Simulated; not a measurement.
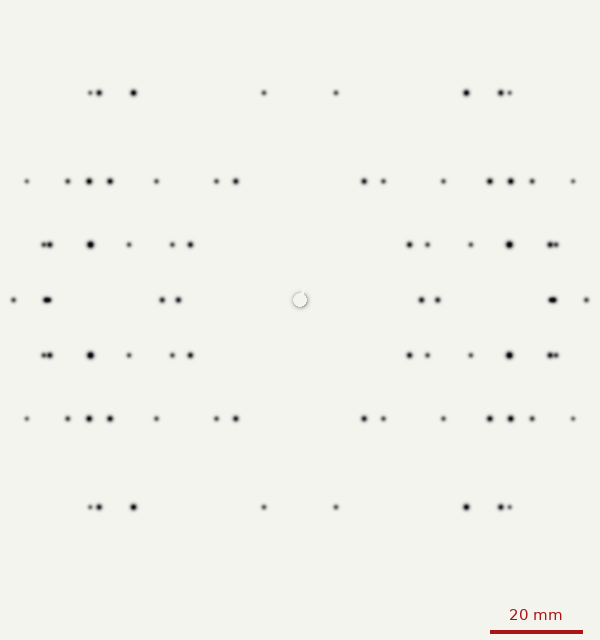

Simulated X-ray rotation photograph: Cu Kα radiation (λ = 1.5418 Å), cylindrical film of radius 57.3 mm unrolled, rotation axis vertical and normal to the beam, kinematic intensities without Lorentz or polarisation factors, the film spanning ±63° about the beam; spots down to d = 1.48 Å.

Question: Measure the layer lines and find the identity period along the axis.

Answer: The first layer line lies 12.1 mm from the equator, so tan ν = 0.212, sin ν = 0.207 and the period is λ/sin ν = 7.44 Å. Further lines follow at 26.1, 45.5 mm.

The crystal is Si, space group P6_3/mmc (No. 194), a = 3.851 Å, c = 6.365 Å (hexagonal axes). Structure: coordinates from a relaxation with DFT PBE, scalar-relativistic, plane waves, PAW.

Question: About which axis was it rotated?

Answer: About [101] (or an equivalent direction), whose length in the conventional cell is 7.439 Å.

Run time: the PBE cell relaxation behind this (4 atoms in its input) took 20 s of wall time on one thread (processor not recorded). The program was a development build.
